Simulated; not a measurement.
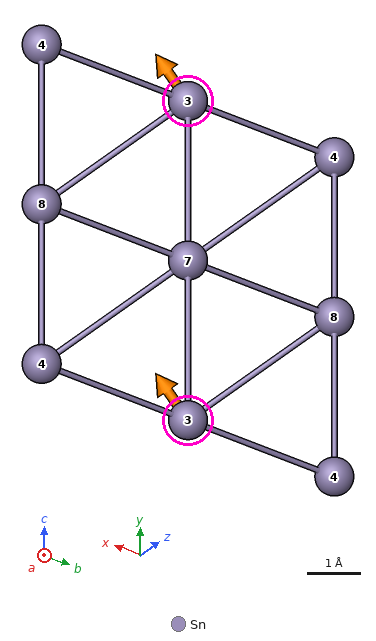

Energy scan for crystalline Sn (Immm), in which Sn1 (one in each cell of 8 atoms) is moved along Cartesian [1 1 0], all else fixed. The picture shows the reference cell. The orange arrows give the direction of positive displacement. The ringed atoms are those of the scanned coordinate. Style: ball-and-stick. Shown: the cell of the calculation, along the a axis.

Method: DFT LDA, scalar-relativistic, plane waves, PAW. Settings: plane-wave cutoff 420 eV; k-point mesh 10 × 10 × 10; occupations gaussian; smearing width 0.15 eV; no spin polarisation. Energies (free energies at the smearing named) are counted from the cell as listed in its source, which wasn't relaxed.

```xyz
8
Lattice="-3.4531 3.5511 -4.6767 -3.4531 -3.5511 4.6767 3.4531 3.5511 4.6767" Properties=species:S:1:pos:R:3 pbc="T T T"
Sn   -3.4531    0.0000    0.0000
Sn   -1.7265    1.7755    7.0150
Sn   -5.1796    1.7755   -2.3383
Sn    0.0000    0.0000    0.0000
Sn   -1.7265    1.7755    2.3383
Sn    0.0000    3.5511    0.0000
Sn    0.0000    0.0000    4.6767
Sn    1.7265    1.7755    2.3383
```

What energies does the calculation give (the displacement: −0.3000, −0.2250, −0.1500, −0.0750, 0.0000, 0.0375, 0.0750, 0.1125, 0.1500, 0.1875, 0.2250, 0.2625, 0.3000 Å)?

Answer.
```csv
displacement (Å),energy change (meV/cell)
−0.3000,26.4
−0.2250,13.6
−0.1500,5.7
−0.0750,1.4
0.0000,0.0
0.0375,0.3
0.0750,1.4
0.1125,3.1
0.1500,5.7
0.1875,9.1
0.2250,13.6
0.2625,19.3
0.3000,26.4
```

Points that are alike by symmetry were computed once.

Of the computed points the lowest is at the displacement 0.00 Å, 0.0 meV/cell. A fit over the points gives a curvature at zero of about 0.48 eV/Å². The well is symmetric. At the highest point the shortest interatomic distance is 3.19 Å, against 3.41 Å in the reference. The distortion takes the space group from Immm to Cm.

Cost: 9 of the runs behind this (LDA single point; inputs of 8 atoms) took 30 to 70 s of wall time each (median 50 s), on 2 threads of AMD EPYC 9R45 (Zen 5). Launch command: `dft run input.yaml --threads 2 --pin off --max-ram 5120MiB --backend cpu --events-out ev --progress --plain --runs-dir out`. The hosts were shared, so the times are rough. The program was a development build.
